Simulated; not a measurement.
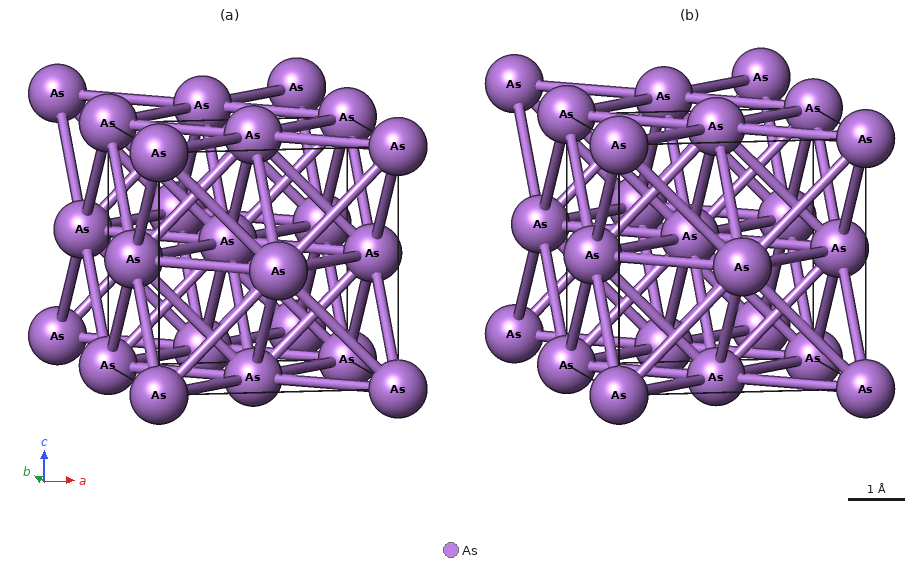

Left: a symmetric starting cell of As (made from another compound by putting As in place of N). Right: the same structure after one change, at the same scale. Style: ball-and-stick. Shown: the conventional cell (4 times the calculation's cell), repeated 1 × 2 × 1 with one cell outlined, slightly off an axis. Lengths and directions refer to the drawn axes.

Theory: DFT PBE, scalar-relativistic, plane waves, PAW. (plane-wave cutoff 420 eV; k-point mesh 16 × 16 × 16; occupations gaussian; smearing width 0.1 eV; no spin polarisation)

### Which change leads from the left to the right?

All lengths are scaled by +3.2 % (volume +9.8 %), the atoms keeping their fractional coordinates. No relaxation follows. The starting cell wasn't computed here and needn't be at equilibrium, so the pressure needn't be due to the change alone.

### How do the computed properties respond?

The pressure is −9.3 GPa (not all of it need come from the change, since the unchanged cell can be under pressure at this level too). All forces vanish by symmetry. Near-neighbour distances before and after: As–As 3.089 → 3.187 Å. The space group stays Fm-3m (No. 225).

Run time: the PBE single point behind this took 4.4 s on one thread (processor not recorded). The command was `dft run input.yaml --threads 1 --pin off --max-ram 1331MiB --backend cpu --events-out ev --progress --plain --runs-dir out`. The program was a development build.
